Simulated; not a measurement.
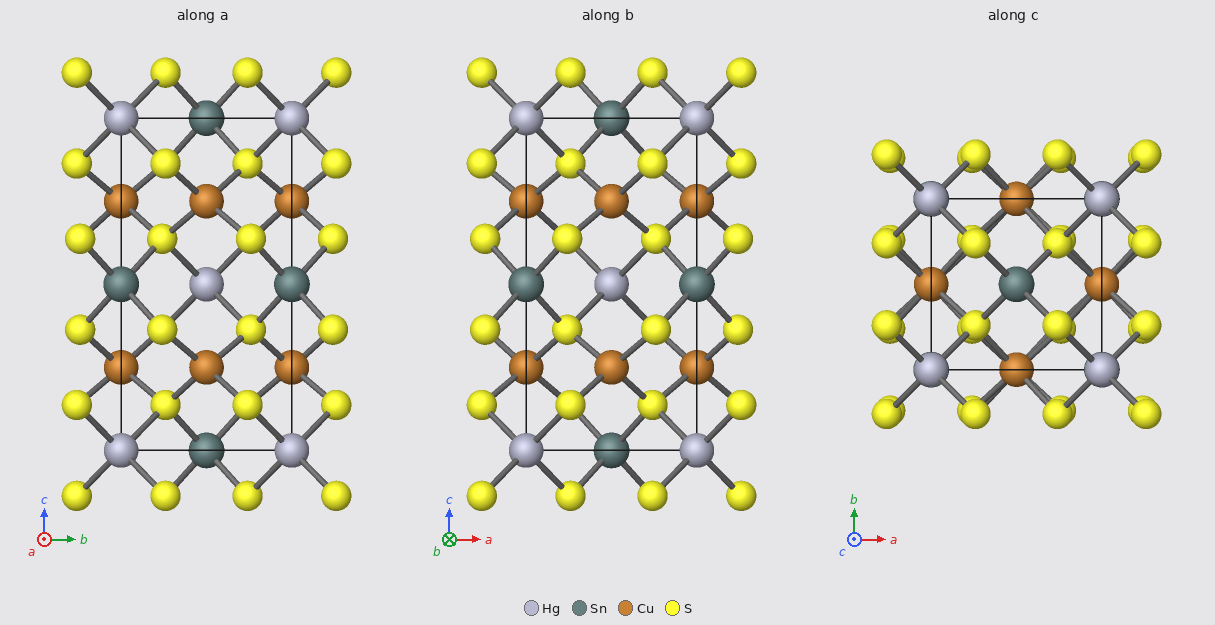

Drawn in the ball-and-stick manner and seen along the a axis, along the b axis and along the c axis. The lines enclose the conventional unit cell; boundary atoms appear with their images. Some neighbours outside the box are added.

Bonds shown: Cu–S up to 2.92 Å, Hg–S up to 3.08 Å, S–Sn up to 3.02 Å (cut-off distances).

The composition is Cu$_{2}$SnHgS$_{4}$.

Question: To which atoms is each Cu bonded?

Answer: Each Cu has four S in a distorted tetrahedral arrangement.

Question: What surrounds each S atom?

Answer: Two Cu, one Hg and one Sn in a distorted tetrahedral arrangement.

Question: What kind of network do the bonds form?

Answer: The bonds build a three-dimensional framework.

Note that this is a structure as deposited in the Crystallography Open Database, scaled to 98.7 % of the listed volume, and that it hasn't been relaxed. A calculation with the program used it as input.

Run time: the run behind this (8 atoms in its input) took 5.5 min of wall time on one thread (processor not recorded). The program was a development build.
